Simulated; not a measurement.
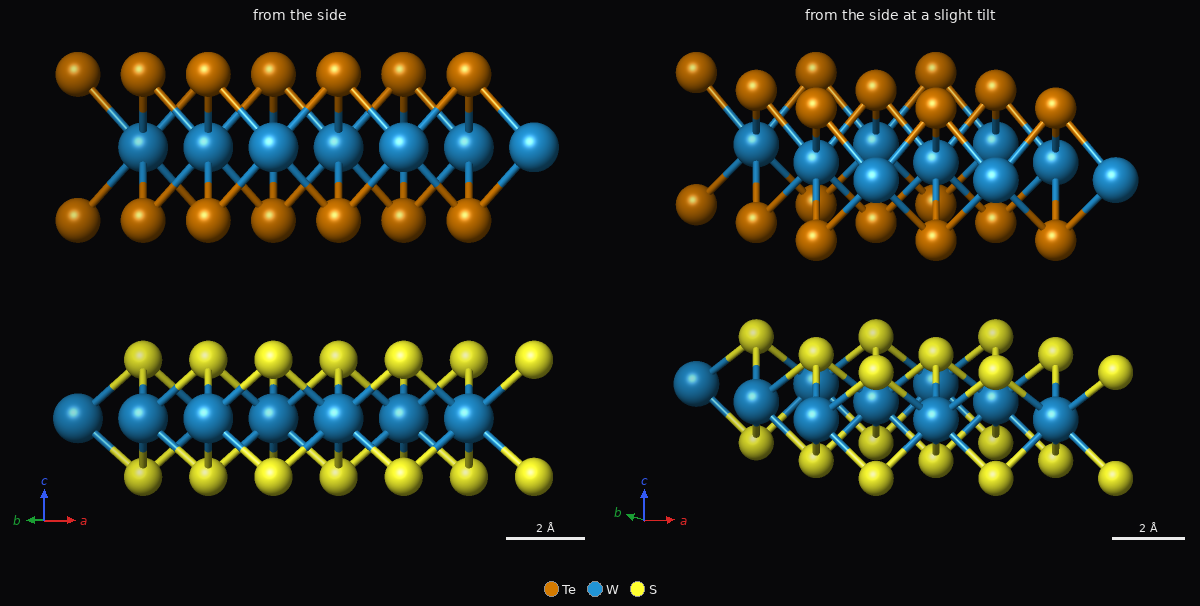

A ball-and-stick picture of a periodic slab, seen from the side and from the side at a slight tilt. The surface normal points up in side views; the vacuum is left out. 3×3 cells are drawn in the plane, with atoms at the edges repeated.

The cell holds 2 Te, 2 W, 2 S.

### Which species face the vacuum on either side?

The top face ends in Te, the bottom face in S. The faces differ, so the slab can carry a dipole.

### How far apart are the outermost atoms along the normal?

About 10 Å from the lowest to the highest atom.

### State the number of planes and their content from above.

Six planes: Te / W / Te / S / W / S.

Starting structure: a structure listed in the Materials Project. Atoms and cell were optimised with the program, DFT r2SCAN, scalar-relativistic, plane waves, PAW.

The r2SCAN cell relaxation behind this (6 atoms in its input) took 7.9 min (wall time) on one thread (processor not recorded). The program was a development build.
